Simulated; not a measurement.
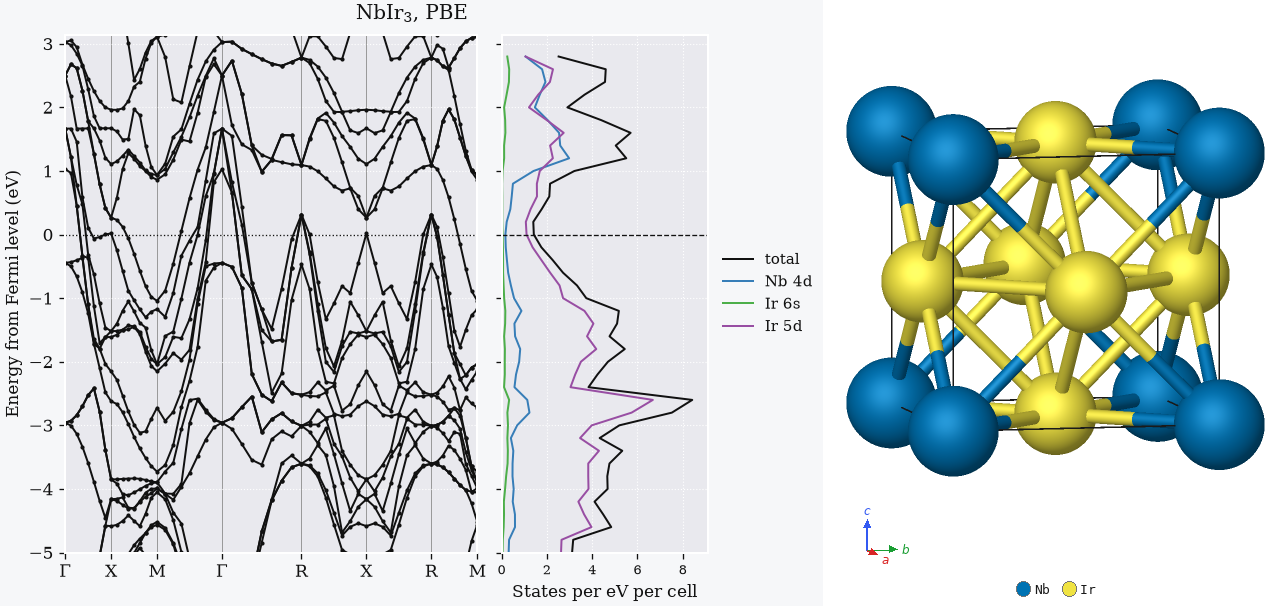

Band structure and density of states, beside the structure. Energies are counted from the Fermi level. The path runs straight from each named point to the next. The partial curves are projected on Löwdin-orthogonalised atomic shells.

System: NbIr₃, space group Pm-3m, 4 atoms in the cell; a = 3.89 Å, b = 3.89 Å, c = 3.89 Å, α = 90.00°, β = 90.00°, γ = 90.00°.

Level of theory: DFT, PBE, PAW with the program's default frozen-core files, scalar-relativistic, no spin polarisation, 9×9×9 k mesh, Fermi-Dirac smearing of 0.05 eV.

> Is there a gap at the Fermi level?

A metal: 5 bands cross the Fermi level along this path.

> On which lines of the path do bands cross the Fermi level?

Bands cross the Fermi level on every line of the path.

> What is the density of states at the Fermi level?

The density of states at the Fermi level is about 1.5 per eV and cell (mean within 0.25 eV), or 0.38 per atom.

The cell is at 8 GPa in this functional. Spin-orbit coupling is left out, which matters for Ir.

The run behind this (4 atoms in its input) took 55 s (wall time) on one thread (processor not recorded). The program was a development build.
